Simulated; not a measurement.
## Geometry relaxation, with input and output: Al8HO (part 2 of 2)

Al8HO (slab, 10 atoms in the cell); DFT PBEsol, scalar-relativistic, plane waves, PAW, no spin polarisation; cutoff 420 eV, 12×12×1 k-mesh, Gaussian smearing of 0.1 eV. The structure derives from a Materials Project entry. The input holds or restrains some coordinates. It belongs to a series of runs on one base structure; here: OH put at a hollow Al-Al-Al site.

Geometry of the input (Å; fractional positions):
```
2.8363  0.0000  0.0000
-1.4181  2.4563  0.0000
0.0000  0.0000  36.1938
Al 0.3333  0.6667  0.2348
Al 0.0000  0.0000  0.2992
Al 0.6667  0.3333  0.3636
Al 0.0000  0.0000  0.4280
Al 0.3333  0.6667  0.4919
Al 0.0000  0.0000  0.5566
Al 0.6667  0.3333  0.6213
Al 0.0000  0.0000  0.6870
O  0.3333  0.6667  0.7124
H  0.4938  0.7710  0.7367
```

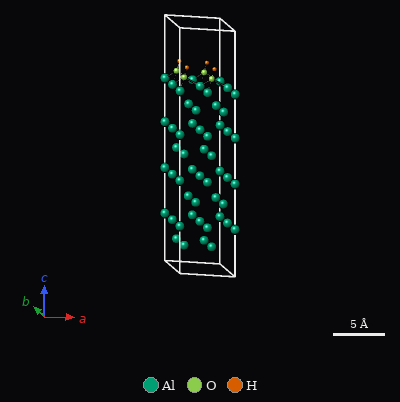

**Figure 1.** The geometry at step 2 of the log (ball-and-stick view of the 2 × 2 repeat of the cell, with the vacuum cut short, seen slightly off an axis).

The program's output, continued:
```
SCF iter   1: F=—  HF=-4772.894842 eV  |F-HF|=—  |Δ(HF+E_count)|=         —  Δρ=5.03e-3  dr2=4.89e-2  ethr=1.33e-4  p=0.050 e·Å  D=3.58e-2 V/Å  ΔV_dip=-1.30 eV  dr2_dipole=6.46e-3  V_vac-E_F(+/−)=2.86/4.16 eV  ⟨swp⟩=2.2  Hψ=9178  notcnv=0  defer=276
efield: sawtooth ramp at fractional position 0.9658 (handed on by an earlier solve), width 0.0400; the density the first Hamiltonian is built on has a dipole p = 0.050 e·Å; the dipole correction subtracts the counter field D = 3.58e-2 V/Å, which shifts the + side's vacuum level by -1.30 eV against the − side's; the planar-averaged density in the ramp window peaks in size at 2.9e-6 e/Å³
eigensolver tolerance schedule calibrated: the retry pair's looser diagonalisation under-reported the residual by θ = 0.16 (0.12/decade); ethr = c·dr2/N_el runs at the constant in force after the calibration composes with the one it found (an armed cap, an earlier calibration), c = 7.2e-2
preconditioner: auto → LDOS  [metal: Δε(μ)=0.002 eV  Ē_g=8.062 eV  σ=0.100 eV  W_gap=0.01  n_scr=22 (ndim 8)  ℏωp=12.6 eV  f_vac=0.384  D(μ)=4.30/eV (n_scr^D=20)  β→1.0]
SCF iter   2: F=—  HF=-4772.896395 eV  |F-HF|=—  |Δ(HF+E_count)|=   1.55e-3  Δρ=1.18e-3  dr2=6.72e-3  ethr=1.14e-4  p=0.050 e·Å  D=3.62e-2 V/Å  ΔV_dip=-1.31 eV  dr2_dipole=1.90e-4  V_vac-E_F(+/−)=2.83/4.14 eV  ⟨swp⟩=2.0  Hψ=2521  notcnv=0  defer=276
SCF iter   3: F=—  HF=-4772.895589 eV  |F-HF|=—  |Δ(HF+E_count)|=   8.06e-4  Δρ=3.26e-4  dr2=4.82e-4  ethr=1.57e-5  p=0.051 e·Å  D=3.63e-2 V/Å  ΔV_dip=-1.31 eV  dr2_dipole=3.18e-5  V_vac-E_F(+/−)=2.83/4.14 eV  ⟨swp⟩=2.1  Hψ=2675  notcnv=0  defer=276
SCF iter   4: F=—  HF=-4772.895591 eV  |F-HF|=—  |Δ(HF+E_count)|=   2.08e-6  Δρ=7.13e-5  dr2=2.83e-5  ethr=1.13e-6  p=0.051 e·Å  D=3.66e-2 V/Å  ΔV_dip=-1.32 eV  dr2_dipole=1.92e-6  V_vac-E_F(+/−)=2.82/4.14 eV  ⟨swp⟩=2.3  Hψ=2837  notcnv=0  defer=277
SCF iter   5: F=-4772.895590 eV  HF=-4772.895598 eV  |F-HF|=7.25e-6  |Δ(HF+E_count)|=   6.22e-6  Δρ=2.59e-5  dr2=6.95e-6  ethr=4.66e-8  p=0.051 e·Å  D=3.68e-2 V/Å  ΔV_dip=-1.33 eV  dr2_dipole=4.05e-6  V_vac-E_F(+/−)=2.81/4.14 eV  ⟨swp⟩=22.6  Hψ=22109  notcnv=0
SCF 4 converged in 5 iterations: F = -4772.895590 eV  dr2 = 6.95e-6
  Residual-converged pass: ⟨swp⟩=1.1  Hψ=2243  notcnv=0  max |occ|·‖R‖ = 7.0e-9 eV (tolerance 1.0e-8 eV)  dr2=6.95e-6  dr2_onsite=5.37e-8  max |Δocc| = 2.3e-10
  greatest PAW one-centre occupation: 0.866 electrons in one spin orbital (limit 2), on the O atom at site 8 (counted from 0), in its partial waves of l = 0
relax step   4: F+E_penalty+E_count = -4772.89559025 eV  Δ(F+E_penalty+E_count) = -2.925e-2 eV  max|allowed force component| = 1.251e-1 eV/Å  Δτ_max = 0.1380 Å  (5 SCF iters, dr2 threshold 1.99e-5 eV, accepted)
SCF iter   1: F=—  HF=-4772.897605 eV  |F-HF|=—  |Δ(HF+E_count)|=         —  Δρ=2.04e-3  dr2=2.54e-2  ethr=1.11e-4  p=0.051 e·Å  D=3.68e-2 V/Å  ΔV_dip=-1.33 eV  dr2_dipole=1.42e-2  V_vac-E_F(+/−)=2.81/4.14 eV  ⟨swp⟩=2.1  Hψ=4756  notcnv=0  defer=279
efield: sawtooth ramp at fractional position 0.9658 (handed on by an earlier solve), width 0.0400; the density the first Hamiltonian is built on has a dipole p = 0.051 e·Å; the dipole correction subtracts the counter field D = 3.68e-2 V/Å, which shifts the + side's vacuum level by -1.33 eV against the − side's; the planar-averaged density in the ramp window peaks in size at 3.4e-6 e/Å³
preconditioner: auto → LDOS  [metal: Δε(μ)=0.012 eV  Ē_g=8.059 eV  σ=0.100 eV  W_gap=0.07  n_scr=22 (ndim 8)  ℏωp=12.6 eV  f_vac=0.386  D(μ)=4.27/eV (n_scr^D=20)  β→1.0]
SCF iter   2: F=—  HF=-4772.896948 eV  |F-HF|=—  |Δ(HF+E_count)|=   6.57e-4  Δρ=6.62e-4  dr2=6.48e-3  ethr=8.20e-5  p=0.052 e·Å  D=3.76e-2 V/Å  ΔV_dip=-1.36 eV  dr2_dipole=3.77e-3  V_vac-E_F(+/−)=2.78/4.14 eV  ⟨swp⟩=2.0  Hψ=2832  notcnv=0  defer=279
SCF iter   3: F=—  HF=-4772.896373 eV  |F-HF|=—  |Δ(HF+E_count)|=   5.75e-4  Δρ=1.50e-4  dr2=1.73e-4  ethr=2.09e-5  p=0.052 e·Å  D=3.71e-2 V/Å  ΔV_dip=-1.34 eV  dr2_dipole=1.01e-4  V_vac-E_F(+/−)=2.80/4.14 eV  ⟨swp⟩=2.1  Hψ=2549  notcnv=0  defer=279
SCF iter   4: F=—  HF=-4772.896441 eV  |F-HF|=—  |Δ(HF+E_count)|=   6.76e-5  Δρ=8.89e-5  dr2=1.82e-4  ethr=5.57e-7  p=0.051 e·Å  D=3.68e-2 V/Å  ΔV_dip=-1.33 eV  dr2_dipole=1.35e-4  V_vac-E_F(+/−)=2.81/4.14 eV  ⟨swp⟩=2.0  Hψ=2489  notcnv=0  defer=279
SCF iter   5: F=—  HF=-4772.896430 eV  |F-HF|=—  |Δ(HF+E_count)|=   1.09e-5  Δρ=1.96e-5  dr2=4.60e-6  ethr=5.57e-7  p=0.051 e·Å  D=3.66e-2 V/Å  ΔV_dip=-1.33 eV  dr2_dipole=2.14e-6  V_vac-E_F(+/−)=2.82/4.14 eV  ⟨swp⟩=1.9  Hψ=1744  notcnv=0  defer=279
iter 6 did not close the SCF: its close was put off until two iterations running show no level that it waits for move by more than its bar (scf_convergence_deferred on its scf_iter line)
SCF iter   6: F=-4772.896429 eV  HF=-4772.896430 eV  |F-HF|=9.20e-7  |Δ(HF+E_count)|=   1.24e-7  Δρ=6.60e-6  dr2=6.71e-7  ethr=3.62e-9  p=0.051 e·Å  D=3.66e-2 V/Å  ΔV_dip=-1.32 eV  dr2_dipole=4.00e-7  V_vac-E_F(+/−)=2.82/4.14 eV  ⟨swp⟩=20.2  Hψ=19042  notcnv=0
iter 7 did not close the SCF: its close was put off until two iterations running show no level that it waits for move by more than its bar (scf_convergence_deferred on its scf_iter line)
SCF iter   7: F=-4772.896430 eV  HF=-4772.896430 eV  |F-HF|=1.85e-9  |Δ(HF+E_count)|=   3.28e-9  Δρ=3.32e-6  dr2=2.46e-8  ethr=2.17e-9  p=0.051 e·Å  D=3.65e-2 V/Å  ΔV_dip=-1.32 eV  dr2_dipole=1.12e-9  V_vac-E_F(+/−)=2.82/4.14 eV  ⟨swp⟩=10.4  Hψ=13348  notcnv=0
SCF iter   8: F=-4772.896430 eV  HF=-4772.896430 eV  |F-HF|=5.61e-9  |Δ(HF+E_count)|=   7.64e-9  Δρ=5.87e-7  dr2=8.90e-9  ethr=7.93e-11  p=0.051 e·Å  D=3.65e-2 V/Å  ΔV_dip=-1.32 eV  dr2_dipole=1.54e-9  V_vac-E_F(+/−)=2.82/4.14 eV  ⟨swp⟩=9.2  Hψ=12367  notcnv=0
SCF 5 converged in 8 iterations: F = -4772.896430 eV  dr2 = 8.90e-9
relax step   5: F+E_penalty+E_count = -4772.89642983 eV  Δ(F+E_penalty+E_count) = -8.396e-4 eV  max|allowed force component| = 1.448e-2 eV/Å  Δτ_max = 0.0322 Å  (8 SCF iters, dr2 threshold 1.12e-6 eV, accepted)
iter 1 solved again at ethr=7.12e-11 eV; its pass at ethr=3.10e-3 eV (dr2=2.21e-8 eV) is discarded
SCF iter   1: F=—  HF=-4772.896401 eV  |F-HF|=—  |Δ(HF+E_count)|=         —  Δρ=1.41e-6  dr2=2.29e-8  ethr=7.12e-11  p=0.051 e·Å  D=3.65e-2 V/Å  ΔV_dip=-1.32 eV  dr2_dipole=8.22e-9  V_vac-E_F(+/−)=2.82/4.14 eV  ⟨swp⟩=1.0  Hψ=5624  notcnv=0
efield: sawtooth ramp at fractional position 0.9658 (handed on by an earlier solve), width 0.0400; the density the first Hamiltonian is built on has a dipole p = 0.051 e·Å; the dipole correction subtracts the counter field D = 3.65e-2 V/Å, which shifts the + side's vacuum level by -1.32 eV against the − side's; the planar-averaged density in the ramp window peaks in size at 3.4e-6 e/Å³
preconditioner: auto → LDOS  [metal: Δε(μ)=0.000 eV  Ē_g=8.070 eV  σ=0.100 eV  W_gap=0.00  n_scr=22 (ndim 8)  ℏωp=12.6 eV  f_vac=0.385  D(μ)=4.38/eV (n_scr^D=20)  β→1.0]
SCF iter   2: F=-4772.896430 eV  HF=-4772.896430 eV  |F-HF|=9.76e-9  |Δ(HF+E_count)|=   2.91e-5  Δρ=1.56e-6  dr2=1.44e-8  ethr=7.12e-11  p=0.051 e·Å  D=3.65e-2 V/Å  ΔV_dip=-1.32 eV  dr2_dipole=1.65e-9  V_vac-E_F(+/−)=2.82/4.14 eV  ⟨swp⟩=11.3  Hψ=14092  notcnv=0
SCF 6 converged in 2 iterations: F = -4772.896430 eV  dr2 = 1.44e-8
relax step   6: F+E_penalty+E_count = -4772.89642983 eV  Δ(F+E_penalty+E_count) = +1.517e-9 eV  max|allowed force component| = 1.447e-2 eV/Å  Δτ_max = 0.0000 Å  (2 SCF iters, accepted)
WARN: The output density's exchange-correlation potential varies sharply where the density is thin. Do not read a vacuum level from v_tot or v_xc, or from such a field of the output density. On a cell that repeats whose density bears no net charge and no dipole along the vacuum's axis use v_es (v_loc + v_h of the components); under efield.dipole_correction with no amplitude use v_es + v_field, which holds any external_charges[].barrier, or the levels of the report's work_function block, which leave it out; under a non-zero efield.amplitude the vacuum is tilted and has no level; on a cell that repeats and bears such a dipole with no correction it is tilted too, and efield.dipole_correction with no amplitude gives each side of its ramp a level where efield: is served; in a cell that repeats whose density bears a net charge (total_charge, or a fill off its count) it is curved and has none; of a slab under crystal.periodic whose density bears no net charge use v_es, which has a level on each side, short of where the two are joined; of another it falls or rises all the way out and has none; of a slab beside external_charges read slab_vacuum_level instead, which it has where they leave it neutral. The grid or the basis barely resolves most such structure, and the values can differ between equally converged runs; as a rule a tighter scf.convergence.dr2_threshold does not remove it. Where the density itself ripples (under the LDA too) a higher basis.ecutwfc lessens it. The files hold the spikes' plane waves up to the density's cutoff. Files: v_tot_of_output_density and the like, and their columns of v_z.tsv (output.write_potential); v_xc_of_output_density and the like, and their columns of v_comp_z.tsv (output.write_potential_components). Measured: with its Gaussian average of σ = 0.25 Å subtracted twice, the exchange-correlation potential is over 0.1 eV at 2 of the grid points where the equally averaged density (valence and model cores) is under 1e-3 e/Å³, and 0.105 eV at the most among them, at an averaged density of 2.3e-8 e/Å³. See output.write_potential in the manual, Limitations
SCF converged after 2 iterations
Free energy (F): -4772.896430 eV
Harris-Foulkes:  -4772.896430 eV  (|F-HF|=9.76e-9)
Internal energy: -4772.874542 eV  (E = F + TS)
E sigma→0 (E₀):  -4772.885486 eV
Entropy (-TS):   -0.021888 eV (-2.189 meV/atom)
Fermi energy:    3.059043 eV
Dipole field:    D = 0.036474 V/Å  (p = 0.050826 e·Å, saw-weighted, corrected)
Work function:   Φ+ = 2.8217 eV   Φ− = 4.1418 eV
Levels:          The Fermi level and band energies are counted from a zero that moves with the ramp; work functions are not
--- Per-component energies (eV) ---
  E_band       = -102.190926
  E_kinetic    = 375.253603
  E_local      = -14174.540747  (includes V_loc(G=0)·N_el)
  E_nonlocal   = 132.847062
  E_hartree    = 6984.992113
  E_xc         = -397.180937
  E_vxc        = -338.593945  (∫ρ·V_xc dr)
  E_paw        = -3791.047646  (= ΣΔE_a)
  E_vpaw       = -65.844657  (= ΣTr[D̂ρ^β])
  E_aug_tail   = 0.001309  (compensation charges beyond the density's cutoff)
  E_efield     = 0.000927  (sawtooth field / dipole correction)
  E_vefield    = -1.293878  (∫n·V_field dr)
  E_ewald      = 6096.611374
  E_core_change = 0.188400  (= ΣΔE_core)
  E_smearing   = -0.021888  (= −TS)
  E_closure    = -0.000000  (closes the sum)
  Σ components = -4772.896430   (vs F -4772.896430, Δ=0.00e0)
--- Forces (eV/Å), atoms counted from 1 ---
  atom   1  Al    -0.00000411     0.00000826     0.00207857
  atom   2  Al     0.00042387     0.00037285     0.03946617
  atom   3  Al    -0.00040037    -0.00032495    -0.05705403
  atom   4  Al     0.00540817     0.00460221     0.02341680
  atom   5  Al    -0.00049945    -0.00062961    -0.00811505
  atom   6  Al    -0.00031568    -0.00009772     0.00584924
  atom   7  Al    -0.00106253    -0.00080869     0.00290900
  atom   8  Al    -0.00080088    -0.00045700    -0.00854315
  atom   9  O     -0.00112154    -0.00118868    -0.01446866
  atom  10  H     -0.00161998    -0.00147155     0.01442225
  max |Σ_I F_I| component: 3.89e-5 eV/Å
--- Band table (eV; the first three rows and the last of 74) ---
  k-point 0: bands = ["-20.5067", "-9.4977", "-8.0362", "-7.6819", "-7.1509", "-6.4040", "-5.4748", "-4.3374", "-3.0294", "-2.5189", "-2.5149", "-1.5485", "0.0530", "1.6073", "2.6313", "3.8269", "5.1898", "5.7879", "6.4381", "7.1156", "7.2886", "8.2394", "8.6709", "9.5613", "10.4573", "11.3686"]
  k-point 1: bands = ["-20.4519", "-9.4095", "-7.8677", "-7.5160", "-6.9883", "-6.2434", "-5.3168", "-4.1846", "-2.9917", "-2.7468", "-2.5748", "-1.3763", "0.2271", "1.7946", "2.7918", "3.9675", "5.3781", "5.9368", "6.6325", "7.2655", "7.4815", "8.4209", "8.8052", "9.6994", "10.5496", "11.2157"]
  k-point 2: bands = ["-20.2982", "-9.1620", "-7.3630", "-7.0193", "-6.5015", "-5.7645", "-4.8530", "-3.8913", "-3.5381", "-2.7254", "-2.3586", "-0.8933", "0.7142", "2.3060", "3.2435", "4.3695", "5.8801", "6.3694", "7.1567", "7.6620", "7.9239", "8.3131", "8.4285", "8.7304", "8.9645", "9.2372"]
  k-point 73: bands = ["-19.5939", "-7.9012", "-6.6646", "-3.2909", "-2.1364", "-2.0339", "-1.8558", "-1.7420", "-1.4190", "-1.2902", "-0.7497", "-0.5315", "0.2774", "0.3696", "1.0949", "1.7723", "2.7024", "2.7164", "4.0732", "4.2299", "5.4967", "5.6669", "6.8224", "7.0955", "7.7508", "8.2974"]
--- Relaxed structure (6 steps of the walk, 6 accepted, 0 SCFs on fresh bases) ---
  F+E_penalty+E_count = -4772.89642983 eV   max|allowed force component| = 1.447e-2 eV/Å
  atoms:
    - { symbol: Al, position: [0.3333333333, 0.6666666667000001, 0.23484710179999999] }
    - { symbol: Al, position: [0.0, 0.0, 0.29923768359999997] }
    - { symbol: Al, position: [0.6666666667000001, 0.33333333330000003, 0.3636282653] }
    - { symbol: Al, position: [0.0, 0.0, 0.4280188471] }
    - { symbol: Al, position: [0.3403557123971666, 0.6713268700575403, 0.4916219981253474] }
    - { symbol: Al, position: [0.015058292852581895, 0.009720805926399807, 0.5558983343131385] }
    - { symbol: Al, position: [0.6886573075075431, 0.34749466641735666, 0.6202496662126765] }
    - { symbol: Al, position: [0.024715542326962416, 0.015950030646566457, 0.6806572021486675] }
    - { symbol: O, position: [0.35874158988617466, 0.6831092067213916, 0.7130168809946003] }
    - { symbol: H, position: [0.3596166883212308, 0.6837098223387309, 0.7405855628456559] }
```

Trajectory as extended XYZ (Å, eV, eV/Å), 6 frames, from step=1 to step=6:
```
10
Lattice="2.8363 0.0000 0.0000 -1.4181 2.4563 0.0000 0.0000 0.0000 36.1938" Properties=species:S:1:pos:R:3:forces:R:3 step=1 energy=-4772.19173
Al    0.0000    1.6375    8.5000   -0.0002  -0.0002  -0.0078
Al    0.0000    0.0000   10.8305    0.0010   0.0002   0.0186
Al    1.4181    0.8188   13.1611   -0.0023  -0.0014  -0.0229
Al    0.0000    0.0000   15.4916   -0.0010  -0.0005   0.0011
Al    0.0000    1.6375   17.8037   -0.0032  -0.0023   0.0309
Al    0.0000    0.0000   20.1443   -0.0014   0.0010  -0.0098
Al    1.4181    0.8188   22.4875    0.0337   0.0219   0.5689
Al    0.0000    0.0000   24.8655    0.1837   0.0391  -4.0591
O     0.0000    1.6375   25.7855   -0.2319  -0.0917   0.8672
H     0.3072    1.8937   26.6655    0.0218   0.0341   2.6136
10
Lattice="2.8363 0.0000 0.0000 -1.4181 2.4563 0.0000 0.0000 0.0000 36.1938" Properties=species:S:1:pos:R:3:forces:R:3 step=2 energy=-4772.65339
Al    0.0000    1.6375    8.5000   -0.0002  -0.0002   0.0033
Al    0.0000    0.0000   10.8305    0.0004   0.0001   0.0461
Al    1.4181    0.8188   13.1611   -0.0016  -0.0010  -0.0578
Al    0.0000    0.0000   15.4916   -0.0004  -0.0002   0.1170
Al    0.0027    1.6398   17.8321    0.0022   0.0015  -0.0251
Al    0.0122    0.0096   20.1951    0.0036   0.0029   0.0429
Al    1.4493    0.8401   22.5767   -0.0017   0.0009  -0.5399
Al    0.0161    0.0117   24.6742    0.0230  -0.0340  -1.5437
O     0.0084    1.6443   25.6925    0.3361   0.3393   1.5201
H     0.2380    1.8428   26.6548   -0.3615  -0.3095   0.4398
10
Lattice="2.8363 0.0000 0.0000 -1.4181 2.4563 0.0000 0.0000 0.0000 36.1938" Properties=species:S:1:pos:R:3:forces:R:3 step=3 energy=-4772.86635
Al    0.0000    1.6375    8.5000    0.0001   0.0001   0.0023
Al    0.0000    0.0000   10.8305   -0.0001   0.0000   0.0344
Al    1.4181    0.8188   13.1611   -0.0009  -0.0007  -0.0571
Al    0.0000    0.0000   15.4916    0.0021   0.0019   0.0735
Al    0.0076    1.6437   17.8128    0.0012   0.0007  -0.0228
Al    0.0222    0.0174   20.1515    0.0030   0.0020   0.0201
Al    1.4574    0.8488   22.5017   -0.0002   0.0053   0.0463
Al    0.0356    0.0327   24.7112   -0.0105  -0.0388  -0.4448
O     0.0350    1.6667   25.8623    0.1339   0.1381  -0.1189
H     0.1739    1.7830   26.8345   -0.1286  -0.1084   0.4669
10
Lattice="2.8363 0.0000 0.0000 -1.4181 2.4563 0.0000 0.0000 0.0000 36.1938" Properties=species:S:1:pos:R:3:forces:R:3 step=4 energy=-4772.89559
Al    0.0000    1.6375    8.5000    0.0000   0.0000   0.0031
Al    0.0000    0.0000   10.8305    0.0004   0.0004   0.0375
Al    1.4181    0.8188   13.1611   -0.0006  -0.0005  -0.0560
Al    0.0000    0.0000   15.4916    0.0049   0.0039   0.0223
Al    0.0130    1.6481   17.7934    0.0014   0.0016   0.0136
Al    0.0327    0.0268   20.1276   -0.0005  -0.0002  -0.0117
Al    1.4672    0.8595   22.4579   -0.0005  -0.0008   0.0061
Al    0.0554    0.0461   24.6471    0.0000   0.0002   0.0798
O     0.0585    1.6864   25.8261    0.0066   0.0058   0.0307
H     0.0680    1.6947   26.8268   -0.0115  -0.0101  -0.1251
10
Lattice="2.8363 0.0000 0.0000 -1.4181 2.4563 0.0000 0.0000 0.0000 36.1938" Properties=species:S:1:pos:R:3:forces:R:3 step=5 energy=-4772.89643
Al    0.0000    1.6375    8.5000    0.0000   0.0000   0.0021
Al    0.0000    0.0000   10.8305    0.0004   0.0004   0.0394
Al    1.4181    0.8188   13.1611   -0.0004  -0.0003  -0.0570
Al    0.0000    0.0000   15.4916    0.0054   0.0046   0.0234
Al    0.0133    1.6490   17.7936   -0.0005  -0.0006  -0.0081
Al    0.0289    0.0239   20.1201   -0.0003  -0.0001   0.0059
Al    1.4604    0.8535   22.4492   -0.0011  -0.0008   0.0028
Al    0.0475    0.0392   24.6355   -0.0008  -0.0005  -0.0085
O     0.0487    1.6779   25.8068   -0.0011  -0.0012  -0.0145
H     0.0504    1.6794   26.8046   -0.0016  -0.0015   0.0144
10
Lattice="2.8363 0.0000 0.0000 -1.4181 2.4563 0.0000 0.0000 0.0000 36.1938" Properties=species:S:1:pos:R:3:forces:R:3 step=6 energy=-4772.89643
Al    0.0000    1.6375    8.5000    0.0000   0.0000   0.0021
Al    0.0000    0.0000   10.8305    0.0004   0.0004   0.0395
Al    1.4181    0.8188   13.1611   -0.0004  -0.0003  -0.0571
Al    0.0000    0.0000   15.4916    0.0054   0.0046   0.0234
Al    0.0133    1.6490   17.7936   -0.0005  -0.0006  -0.0081
Al    0.0289    0.0239   20.1201   -0.0003  -0.0001   0.0058
Al    1.4604    0.8535   22.4492   -0.0011  -0.0008   0.0029
Al    0.0475    0.0392   24.6355   -0.0008  -0.0005  -0.0085
O     0.0487    1.6779   25.8068   -0.0011  -0.0012  -0.0145
H     0.0504    1.6794   26.8046   -0.0016  -0.0015   0.0144
```

Summary:

```csv
quantity,value
outcome,converged under the restraints of the input
electrons treated,31
free energy,−4772.8964 eV
"work function, top face",2.82 eV
"work function, bottom face",4.14 eV
Fermi energy,3.059 eV
gap on the k-point mesh,none (metallic)
final volume,252.15 Å³
work function (upper face),2.82 eV
"largest force (length of the vector) at the end, held atoms and coordinates included",0.057 eV/Å
hardware,"2 threads of Intel Xeon @ 2.70GHz, 189 GiB of memory available, shared host"
wall time,3.2 min (CPU time 6.3 min)
peak memory,0.77 GiB
```

Remarks:

Warnings of the run: the exchange-correlation potential is rough where the density is thin. The cell holds an odd number of electrons but the run has no spin polarisation.
